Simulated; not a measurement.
W$_{2}$N

The calculation's input:

```
crystal:
  lattice:
    - [2.7324027009, 0.0, 0.0]
    - [-1.3662013505, 2.3663301524, 0.0]
    - [0.0, 0.0, 16.5790997944]
  atoms:
    - { symbol: W, position: [0.0, 0.0, 0.0759303586] }
    - { symbol: W, position: [0.0, 0.0, 0.9240696414] }
    - { symbol: W, position: [0.3333333333, 0.6666666667, 0.2625177094] }
    - { symbol: W, position: [0.6666666667, 0.3333333333, 0.7374822906] }
    - { symbol: W, position: [0.3333333333, 0.6666666667, 0.4176067748] }
    - { symbol: W, position: [0.6666666667, 0.3333333333, 0.5823932252] }
    - { symbol: "N", position: [0.0, 0.0, 0.5] }
    - { symbol: "N", position: [0.3333333333, 0.6666666667, 0.1506839328] }
    - { symbol: "N", position: [0.6666666667, 0.3333333333, 0.8493160672] }
basis:
  ecutwfc: 420
kpoints:
  mp_grid: { grid: [18, 18, 4] }
hamiltonian:
  xc: pbesol
scf:
  occupations: { method: gaussian, width: 0.15 }
output:
  forces: true
  stress: true
  eigenvalues: true
  write_density: true
  write_potential: true
  elf: true
  volumetric_format: npy
```

Launched as:

```sh
dft run input.yaml --threads 2 --pin off --max-ram 5120MiB --backend cpu --events-out ev --progress --plain --runs-dir out
```

Below, planes, directions and counts refer to the conventional cell (a = 2.73 Å, b = 2.73 Å, c = 16.58 Å, α = 90.00°, β = 90.00°, γ = 120.00°).

Space group P-3m1; a structure from a database of computed crystals, not necessarily the ambient phase; changed on purpose from its base cell (strain -0.025 along x and y, -0.050 along z, atoms carried along); not relaxed (largest force 1.3 eV/Å); computed pressure about 40 GPa in this cell; computed without spin polarisation.

These are results of DFT PBEsol, scalar-relativistic, plane waves, PAW, not measurements.

Predict the valence pseudo-density and electron localisation function between the atoms.

W–W (2.52 Å): ρ at the midpoint is about 0.73 e/Å³; the ELF peaks at about 0.60 between the atoms.
W–W (2.73 Å): ρ at the midpoint is about 0.42 e/Å³; the ELF is about 0.30 at the midpoint.

Metal or insulator at this level of theory?

It has no gap at the Fermi level in this calculation; for some compounds with open d or f shells that is a failure of the functional, or of the magnetic order tried, and not a property.

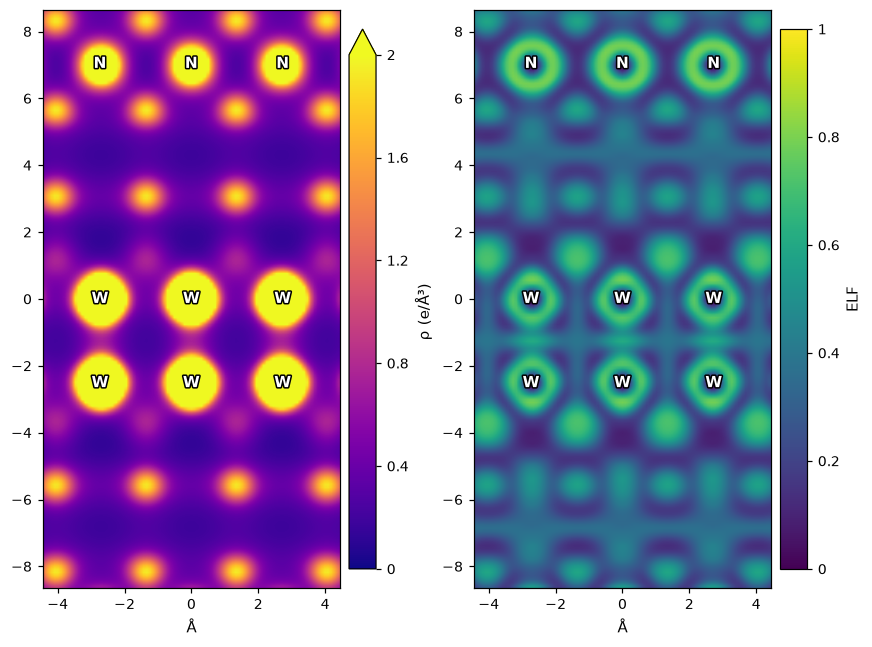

Computed valence pseudo-density and electron localisation function on the (100) plane of the conventional cell, in this order. Atoms just off the plane (W, 0.8 Å away and N, 0.8 Å away) can leave unmarked features too.

Time and hardware: a run of the PBEsol single point behind this (9 atoms in its input) took 31 s (wall time) on 2 threads of Intel Xeon Platinum 8375C (Ice Lake), with a peak memory of 0.83 GiB. The host was shared with other jobs. The program was a development build.
